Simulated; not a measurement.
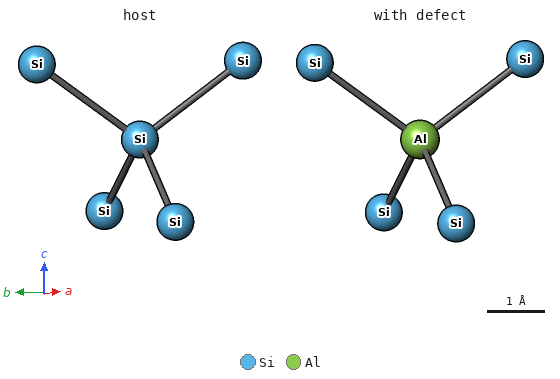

Left: perfect Si. Right: the same region with one point defect, after relaxing the atoms in a supercell of 54 sites. Style: ball-and-stick. Shown: the atoms within 3.8 Å of one point, from a free direction.

Computed with DFT PBE, scalar-relativistic, plane waves, PAW. Set-up: plane-wave cutoff 420 eV; k-point mesh 1 × 1 × 1; occupations gaussian; smearing width 0.01 eV; no spin polarisation. The cell is small and the k-mesh coarse, so the numbers are rough. A uniform background neutralises the charged cell. The axes drawn are those of the host's conventional cell.

Question: Which defect is it?

Answer: A silicon atom is replaced by aluminium.

The charge state of the cell is −1.

Question: What does the relaxation do around it?

Answer: In the host the Si atom has 4 Si at 2.37 Å; the Al atom ends with 4 Si at 2.42 Å. Of the host's atoms, a silicon atom moves furthest from its site, by 0.05 Å.

Wall time of the runs with 54 atoms in the input, where recorded: PBE single point, 4.5 s; PBE relaxation, 15 s. They ran on 4 threads of Arm Neoverse V1. Each time covers all that its run computed. The machines were shared, and the program was a development build.
